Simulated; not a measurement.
## Electronic structure of NbP in real space

Input file:

```
crystal:
  lattice:
    - [-1.6601250185, 1.6601250185, 5.6451939413]
    - [1.6601250185, -1.6601250185, 5.6451939413]
    - [1.6601250185, 1.6601250185, -5.6451939413]
  atoms:
    - { symbol: Nb, position: [0.750187449, 0.750187449, 0.0] }
    - { symbol: Nb, position: [0.500187449, 0.000187449, 0.5] }
    - { symbol: P, position: [0.332441126, 0.332441126, 0.0] }
    - { symbol: P, position: [0.082441126, 0.582441126, 0.5] }
basis:
  ecutwfc: 420
kpoints:
  mp_grid: { grid: [20, 20, 20] }
hamiltonian:
  xc: pbesol
scf:
  occupations: { method: gaussian, width: 0.15 }
output:
  forces: true
  stress: true
  eigenvalues: true
  write_density: true
  write_potential: true
  elf: true
  volumetric_format: npy
```

Run with:

```sh
dft run input.yaml --threads 1 --pin off --max-ram 2560MiB --backend cpu --events-out ev --progress --plain --runs-dir out
```

Below, planes, directions and counts refer to the conventional cell (a = 3.32 Å, b = 3.32 Å, c = 11.29 Å, α = 90.00°, β = 90.00°, γ = 90.00°).

Space group I4₁md; a cell that goes back to a database of computed crystals (as listed there, or changed since), not necessarily the ambient phase.

Level of theory: DFT PBEsol, scalar-relativistic, plane waves, PAW.

Core electrons are frozen (PAW), and the valence fields are smoothed inside the atomic spheres.

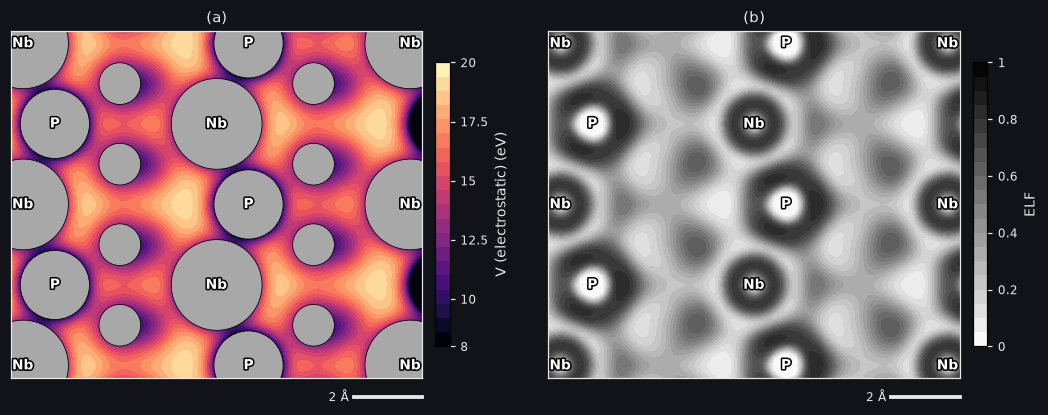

Figure 1. (a) electrostatic potential energy of an electron; (b) electron localisation function on the (110) plane of the conventional cell. Grey discs cover the atomic cores in the potential map.

### Describe what can be read from this map.

The plane passes through Nb and P nuclei. Nb–P (2.52 Å): the ELF peaks at about 0.80 in the valence shell of P, 0.8 Å from its nucleus, and is about 0.40 at the midpoint. The features right at Nb lie inside the PAW spheres, where the map follows smoothed inner orbitals and isn't to be read closely. Outside the cores the potential energy rises away from the atoms and is highest about 1.9 Å from the nearest atoms; its zero is arbitrary.

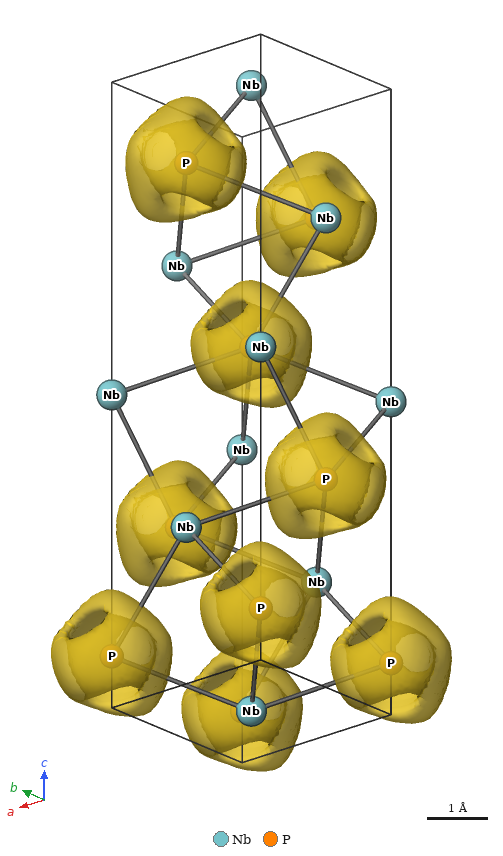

Figure 2. Isosurface of the electron localisation function at 0.75 (yellow), seen at an oblique angle. Only the valence region is drawn (cores and ρ < 0.01 e/Å³ removed). Sticks mark near contacts.

### Where are the electrons localised?

At this value the surface marks out four regions wrapped around P (the valence shell of each), counted in one cell of 8 atoms. Regions shared between cells count once.

### Metal or insulator at this level of theory?

It is metallic or semimetallic at this level of theory: no gap opens.
